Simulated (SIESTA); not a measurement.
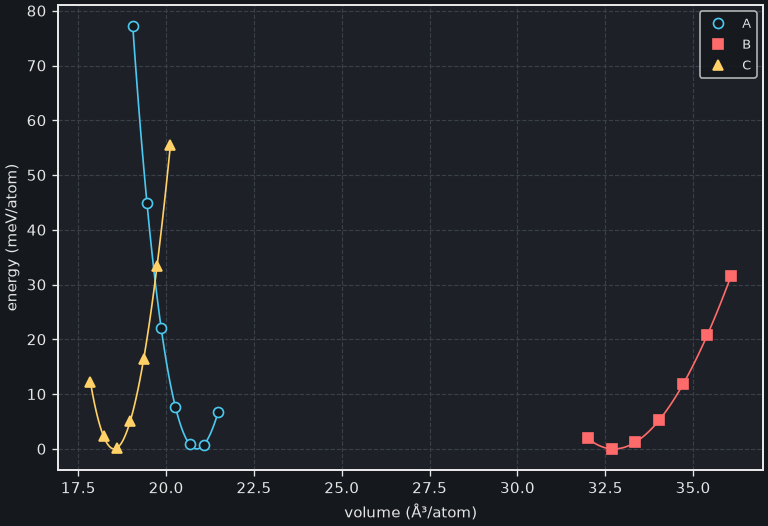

The picture above shows the energy against volume, with one curve for each compound, for MgI₂, MoS₂ and PtSe₂ (all in space group P-3m1 (No. 164)). The labels are replaced by letters.

How it was computed, with SIESTA 5.4.2: DFT in numerical atomic orbitals with pseudopotentials, no spin polarisation; energies at scaled volumes of the given cell, shape and fractions fixed, counted from the fit's minimum, third-order Birch-Murnaghan fit. Level: LDA.

- occupations: Fermi–Dirac
- smearing width: 0.05 eV
- potentials: PseudoDojo 0.4 standard, converted to PSML, two zetas on semicore shells

Which letter stands for which compound?

A: PtSe2; B: MgI2; C: MoS2.

Caveats: mulliken charges of long orbitals (MgI2, MoS2); short basis over semicore shells (PtSe2); spin-orbit coupling left out, heavy elements (PtSe2); the atomic fractions, and in a volume scan the shape, are frozen while scaling, which makes layered, chain and framework solids too stiff.

Time and hardware: 3 timed runs behind this (LDA equation of state; inputs of 3 atoms) took 2.9 to 8.3 min of wall time each, on one thread of Arm Neoverse V1 or Intel Xeon Platinum 8259CL (Skylake/Cascade Lake). The hosts were shared, so the times are rough.
